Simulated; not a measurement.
**A series of single points on MgO**

System: MgO (P6₃mc, 8 atoms in the cell).
Method: DFT PBE, scalar-relativistic, plane waves, PAW, PAW set soft_1, no spin polarisation.

The 6 runs differ only in the geometry, by a strain of the cell at fixed fractional positions. Against run 3, the strain is εxx = −0.13 η, εyy = −0.13 η and εzz = η. The structure derives from a Materials Project entry.

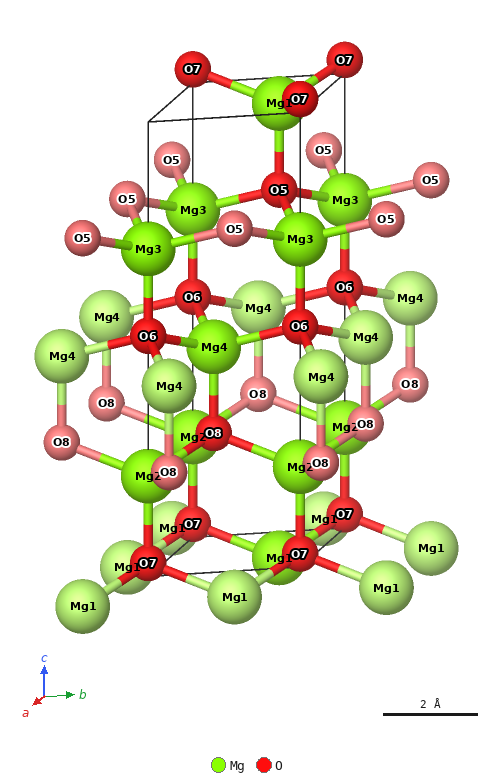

Figure 1. The structure of run 3 (ball-and-stick view of the cell of the calculation, seen slightly off an axis; neighbours outside the cell are drawn fainter; atoms are numbered from 1 in the order of the input).

## Input of run 3
```yaml
crystal:
  lattice:
    - [3.3475371912, 0.0, 0.0]
    - [-1.6737685956, 2.8990522477, 0.0]
    - [0.0, 0.0, 10.0971764299]
  atoms:
    - { symbol: Mg, position: [0.3333333333, 0.6666666667, 0.9694906392] }
    - { symbol: Mg, position: [0.0, 0.0, 0.2208211786] }
    - { symbol: Mg, position: [0.0, 0.0, 0.7208211786] }
    - { symbol: Mg, position: [0.6666666667, 0.3333333333, 0.4694906392] }
    - { symbol: O, position: [0.3333333333, 0.6666666667, 0.7800420079] }
    - { symbol: O, position: [0.0, 0.0, 0.5296443544] }
    - { symbol: O, position: [0.0, 0.0, 0.0296443544] }
    - { symbol: O, position: [0.6666666667, 0.3333333333, 0.2800420079] }
basis:
  ecutwfc: 520.0
kpoints:
  mp_grid: { grid: [9, 9, 4] }
hamiltonian:
  xc: pbe
  pseudopotentials: { kind: paw, paw: { folder: soft_1 } }
scf:
  occupations: { method: gaussian, width: 0.05 }
output:
  forces: true
  stress: true
  eigenvalues: true
```

Command:
```bash
dft run input.yaml --threads 2 --pin off --max-ram 4096MiB --backend cpu --events-out ev --progress --plain --runs-dir out
```

Run 5 differs from it as follows:
```diff
-    - [3.3475371912, 0.0, 0.0]
-    - [-1.6737685956, 2.8990522477, 0.0]
-    - [0.0, 0.0, 10.0971764299]
+    - [3.2984209484, 0.0, 0.0]
+    - [-1.6492104742, 2.8565163336, 0.0]
+    - [0.0, 0.0, 11.2324426976]
```

## Results, with one run withheld

| run | strain parameter η (%) | free energy per atom, from the lowest run given (meV) | pressure (GPa) | gap on the mesh (eV) |
| --- | --- | --- | --- | --- |
| 1 | −10.2850 | 264.83 | 17.74 | 3.46 |
| 2 | −5.2573 | 94.21 | 7.38 | 3.40 |
| 3 | 0.0000 | 14.26 | 0.40 | 3.33 |
| 4 | 5.4997 | 0.00 | −4.14 | 3.25 |
| 5 | 11.2495 | ? | ? | ? |
| 6 | 17.2577 | 101.54 | −8.45 | 2.76 |

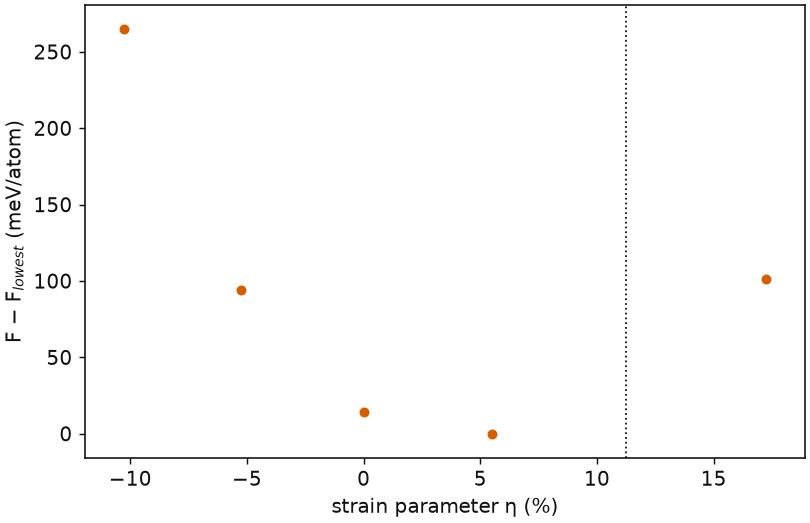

Figure 2. Free energy per atom of the runs given; the dotted line marks run 5.

Estimate the energy of run 5 from the others.

A cubic polynomial in the coordinate, fitted to the 5 runs given, misses them by at most 1.74 meV per atom. With x = η − 1.4430, it reads F = 3.1421 − 4.7748 x + 1.153 x² − 0.028954 x³ (meV per atom). At run 5 it gives 39.89 meV per atom, and the run itself gives 33.38. The fit has its minimum at η = 3.7066 %. The gap on the mesh goes, without turning, from 3.46 eV in run 1 to 2.76 eV in run 6; run 5 has 3.08 eV. These are gaps of this functional on this mesh, which can miss the band edges; they aren't the measured gap.

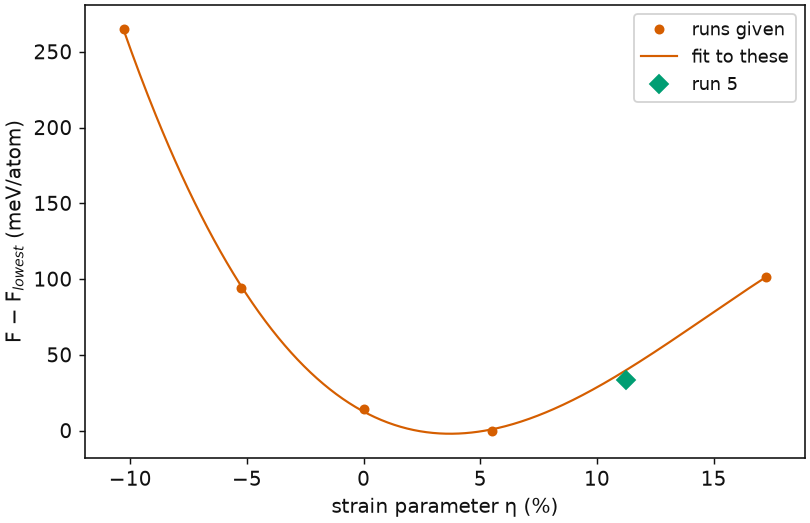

Figure 3. The fit and the withheld run.

## Output, shortened to warnings, some set-up lines, iterations and results (run 5)
```
Basis set: ecut = 520 eV, 2837 PW (Γ), exchange–correlation on 50×50×180 points (8 copies of the dense FFT grid, shifted against one another)
Symmetry: 12 space group operations
k-points: 36 of 324 (time reversal used)
Initial density: superposition of atomic densities (chi_scale 0.1, normalization cell, long waves kept (reshape's long-wave potential 0.00 eV rms))
[...]
SCF iter   1: F=—  HF=-9976.079838 eV  |F-HF|=—  |Δ(HF+E_count)|=         —  Δρ=6.56e-2  dr2=3.57e0  ethr=3.10e-3  ⟨swp⟩=6.5  Hψ=6478  notcnv=0
SCF iter   2: F=—  HF=-9975.574078 eV  |F-HF|=—  |Δ(HF+E_count)|=   5.06e-1  Δρ=3.42e-2  dr2=1.23e0  ethr=3.10e-3  ⟨swp⟩=2.0  Hψ=2888  notcnv=0  defer=130
SCF iter   3: F=—  HF=-9975.540997 eV  |F-HF|=—  |Δ(HF+E_count)|=   3.31e-2  Δρ=5.93e-3  dr2=5.09e-2  ethr=1.92e-3  ⟨swp⟩=3.0  Hψ=2476  notcnv=0  defer=130
SCF iter   4: F=—  HF=-9975.554874 eV  |F-HF|=—  |Δ(HF+E_count)|=   1.39e-2  Δρ=1.51e-3  dr2=2.09e-3  ethr=7.96e-5  ⟨swp⟩=2.0  Hψ=1900  notcnv=0  defer=130
SCF iter   5: F=—  HF=-9975.558277 eV  |F-HF|=—  |Δ(HF+E_count)|=   3.40e-3  Δρ=3.47e-4  dr2=8.96e-5  ethr=3.27e-6  ⟨swp⟩=2.0  Hψ=2043  notcnv=0  defer=58
SCF iter   6: F=—  HF=-9975.558335 eV  |F-HF|=—  |Δ(HF+E_count)|=   5.81e-5  Δρ=8.29e-5  dr2=4.57e-6  ethr=1.40e-7  ⟨swp⟩=2.0  Hψ=1944  notcnv=0  defer=58
SCF iter   7: F=—  HF=-9975.558350 eV  |F-HF|=—  |Δ(HF+E_count)|=   1.50e-5  Δρ=1.23e-5  dr2=1.76e-7  ethr=7.14e-9  ⟨swp⟩=2.0  Hψ=1877  notcnv=0  defer=58
SCF iter   8: F=-9975.558350 eV  HF=-9975.558350 eV  |F-HF|=1.06e-8  |Δ(HF+E_count)|=   4.30e-7  Δρ=2.85e-6  dr2=8.09e-9  ethr=1.56e-10  ⟨swp⟩=9.6  Hψ=5753  notcnv=0
SCF 1 converged in 8 iterations: F = -9975.558350 eV  dr2 = 8.09e-9
SCF converged after 8 iterations
Free energy (F): -9975.558350 eV
Harris-Foulkes:  -9975.558350 eV  (|F-HF|=1.06e-8)
Internal energy: -9975.558350 eV  (E = F + TS)
E sigma→0 (E₀):  -9975.558350 eV
Fermi energy:    5.276720 eV
--- Per-component energies (eV) ---
  E_band       = -1415.116794
  E_kinetic    = 957.798057
  E_local      = -8082.999680  (includes V_loc(G=0)·N_el)
  E_nonlocal   = 988.111010
  E_hartree    = 2786.828919
  E_xc         = -396.422324
  E_vxc        = -507.218507  (∫ρ·V_xc dr)
  E_paw        = -1853.414596  (= ΣΔE_a)
  E_vpaw       = -344.467545  (= ΣTr[D̂ρ^β])
  E_aug_tail   = 0.000770  (compensation charges beyond the density's cutoff)
  E_ewald      = -4375.460506
  E_smearing   = -0.000000  (= −TS)
  E_closure    = -0.000000  (closes the sum)
  Σ components = -9975.558350   (vs F -9975.558350, Δ=0.00e0)
--- Forces (eV/Å), atoms counted from 1 ---
  atom   1  Mg    -0.00000000     0.00000000    -0.22509000
  atom   2  Mg     0.00000000     0.00000000    -0.24400089
  atom   3  Mg    -0.00000000     0.00000000    -0.24400089
  atom   4  Mg     0.00000000     0.00000000    -0.22509000
  atom   5  O      0.00000000     0.00000000     0.25752641
  atom   6  O      0.00000000     0.00000000     0.21161258
  atom   7  O      0.00000000     0.00000000     0.21161258
  atom   8  O      0.00000000     0.00000000     0.25752641
  max |Σ_I F_I| component: 9.62e-5 eV/Å
--- Stress (GPa, compression-positive) ---
       -3.792208      -0.000000       0.000000
        0.000000      -3.792208      -0.000000
        0.000000       0.000000     -13.189820
  P = ⅓ Tr σ = -6.9247 GPa (-69.247 kbar)
```

Run times: 6 timed runs behind this (PBE single point; inputs of 8 atoms) needed 14 to 17 s of wall time each (median 14 s), on 2 threads of Arm Neoverse N1. The hosts were shared, so the times are rough. The program was a development build.
